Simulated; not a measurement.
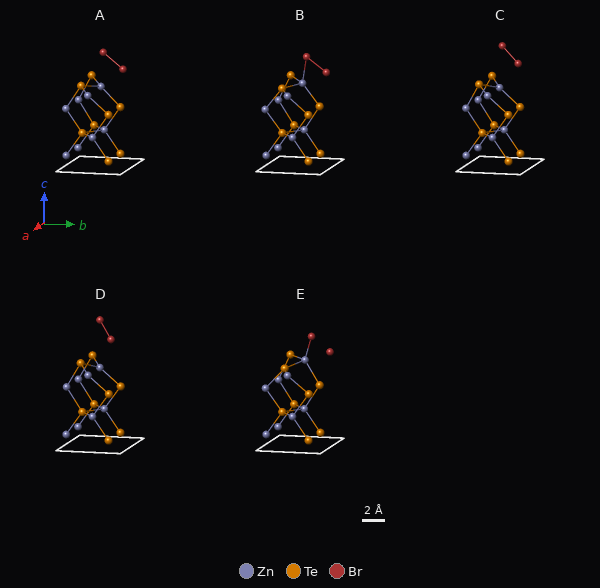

5 geometries from one constrained relaxation of a slab of composition Zn$_{4}$Te$_{4}$Br (cut from the F-43m phase), in shuffled order. Style: ball-and-stick. Shown: the cell of the calculation, outlined in the plane, without the vacuum (origin shifted), slightly off an axis.

Case: 1 Br2 a cell, tilted, over a hollow Zn-Zn-Te site. The slab is the (1 1 0) face of ZnTe with Br2 on it. 8 atoms are held fixed.

All numbers below come from an electronic-structure code, DFT PBE+D3(BJ), scalar-relativistic, plane waves, PAW. (plane-wave cutoff 420 eV; k-point mesh 2 × 3 × 1; occupations gaussian; smearing width 0.05 eV; no spin polarisation; dipole correction; atoms relaxed in a fixed cell; force threshold 0.04 eV/Å; at most 100 steps)

Order the frames from highest to lowest energy.

Answer. D, C, A, B, E. They are steps 0, 4, 8, 12, 19, at +1.321 eV per cell of the calculation, +0.968 eV per cell of the calculation, +0.669 eV per cell of the calculation, +0.209 eV per cell of the calculation relative to the last. The largest moves, 2.09 Å, are those of Br atoms. By element the largest moves are Br 2.09 Å, Zn 0.84 Å, Te 0.61 Å. The cell stays as it was. Among the contacts that change: Br–Zn 4.685 → 2.358 Å, Br–Te 3.970 → 2.549 Å, Br–Br 2.384 → 3.038 Å, Te–Zn 2.590 → 2.758 Å. New bonds form: Br–Te (3.97 → 2.55 Å), Br–Zn (4.68 → 2.36 Å). Bond angles that change, for instance: Te–Zn–Te 123.2° → 92.7°, Zn–Te–Zn 90.4° → 115.0°, Te–Zn–Te 123.2° → 102.4°. The energy falls by 1.321 eV per cell of the calculation in 18 accepted moves (19 points after the start). The largest force component goes from 0.43 to 0.036 eV/Å. The line search rejected the trial step at point 14 of the run. The run took 11 min on 4 threads of Arm Neoverse V1 (shared host), peak memory 3 GiB.

Limits of the set-up: the periodic images lie only 6.1 Å apart, so the values are limited by the cell's size.
